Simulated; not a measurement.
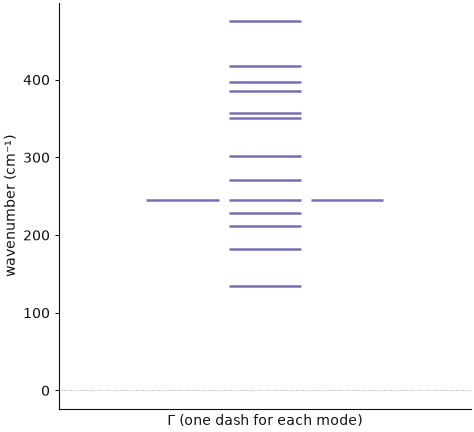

The plot gives the computed zone-centre optical phonon frequencies (the three acoustic modes are left out).

Computed with an electronic-structure code: harmonic phonon frequencies at the zone centre with atoms at rest in the given cell, without the long-range term of polar modes, the three translations left out, imaginary frequencies are negative; plane waves with PAW datasets, Γ-centred k mesh. Level: LDA, no spin polarisation.

Question: For which of these solids was it computed?
A. HfS, P-6m2 (No. 187), 16.6 Å³/atom
B. Ti₃AlC, Pm-3m (No. 221), 13.9 Å³/atom
C. Al₂Ru, Fddd (No. 70), 13.4 Å³/atom

Answer: C, Al₂Ru: modes from 134.9 to 475.2 cm⁻¹. The others give: Ti₃AlC, modes from 230.9 to 719.5 cm⁻¹; HfS, modes from 307.1 to 320.1 cm⁻¹.

For Al₂Ru, limits of the calculation: a crossing between the sampled k points may be missed.

For HfS, limits of the calculation: metal sensitive to the k mesh.

For Ti₃AlC, limits of the calculation: metal sensitive to the k mesh.

Cost: 3 timed runs behind this (LDA phonon) took 2.2 to 3.1 min of wall time each, on 1 to 2 threads of various AMD EPYC and Intel Xeon processors. The hosts were shared, and the program was a development build.
